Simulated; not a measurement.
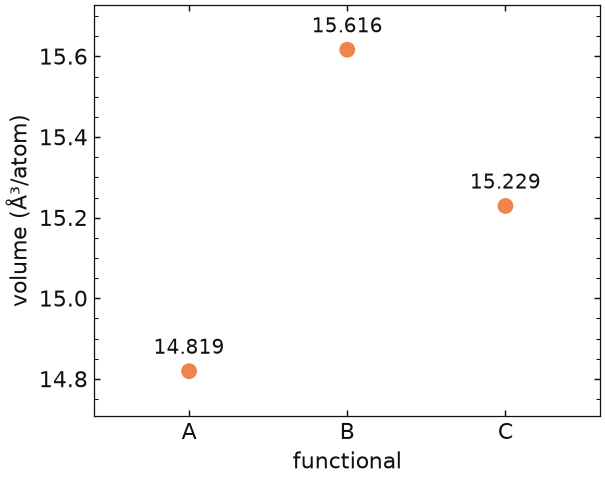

Plotted: volume by functional for HfIr₃, space group Pm-3m (No. 221). The labels are replaced by letters. In alphabetical order the cases are: LDA; PBE; PBE+D3(BJ).

The cell holds 4 atoms.

Computed with an electronic-structure code: volume and cell lengths of one structure relaxed by several density functionals; plane waves with PAW datasets, Γ-centred k mesh. All runs: no spin polarisation.

- occupations: Gaussian
- smearing width: 0.1 eV

The space group named is that of the starting cell.

Q: Which letter stands for which functional?

A: A: LDA (14.8 Å³/atom); B: PBE (15.6 Å³/atom); C: PBE+D3(BJ) (15.2 Å³/atom).

Cost: 3 of the runs behind this (inputs of 4 atoms) took 32 to 64 s of wall time each, on one thread of Intel Xeon Platinum 8488C (Sapphire Rapids), where recorded. Some hosts were shared, and the program was a development build.
